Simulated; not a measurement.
Input file:

```
crystal:
  lattice:
    - [0.0, 3.12708, 3.036]
    - [3.12708, 0.0, 3.036]
    - [3.12708, 3.12708, 0.0]
  atoms:
    - { symbol: Hg, position: [0.0, 0.0, 0.0] }
    - { symbol: Se, position: [0.75, 0.75, 0.75] }
kpoints:
  mp_grid: { grid: [8, 8, 8] }
scf:
  occupations: { method: fermi_dirac, width: 0.01 }
hamiltonian:
  xc: pbesol
  pseudopotentials: { kind: paw }
output:
  forces: true
  stress: true
  eigenvalues: true
  efg: { contact_densities: true }
  write_density: true
  write_potential: true
  elf: true
  volumetric_format: npy
```

Launched as:

```sh
dft run input.yaml --threads 1 --pin off --max-ram 3072MiB --backend cpu --events-out ev --progress --plain --runs-dir out
```

Below, planes, directions and counts refer to the conventional cell (a = 4.42 Å, b = 4.42 Å, c = 6.07 Å, α = 90.00°, β = 90.00°, γ = 90.00°).

Space group I-4m2; changed on purpose from its base cell (equal xx and yy strain of +3 %, PAW files).

These are results of an electronic-structure code, DFT, PBEsol, PAW with the program's default frozen-core files, scalar-relativistic, not measurements.

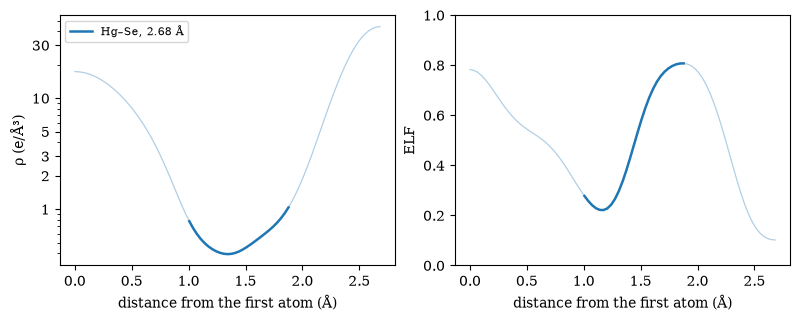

HgSe. Valence electron density and ELF along straight lines between neighbouring atoms. Thin, pale parts lie inside the atomic spheres.

Core electrons are frozen (PAW), and the valence fields are smoothed inside the atomic spheres.

Q: What can be read from the curves?

A: Hg–Se (2.68 Å): the density is about 0.39 e/Å³ at the midpoint; the ELF is about 0.35 at the midpoint and 0.20 at its lowest between the atoms.

The run behind this (2 atoms in its input) took 10 s on one thread of Arm Neoverse V1, with a peak memory of 0.44 GiB. The host was shared, and the program was a development build.
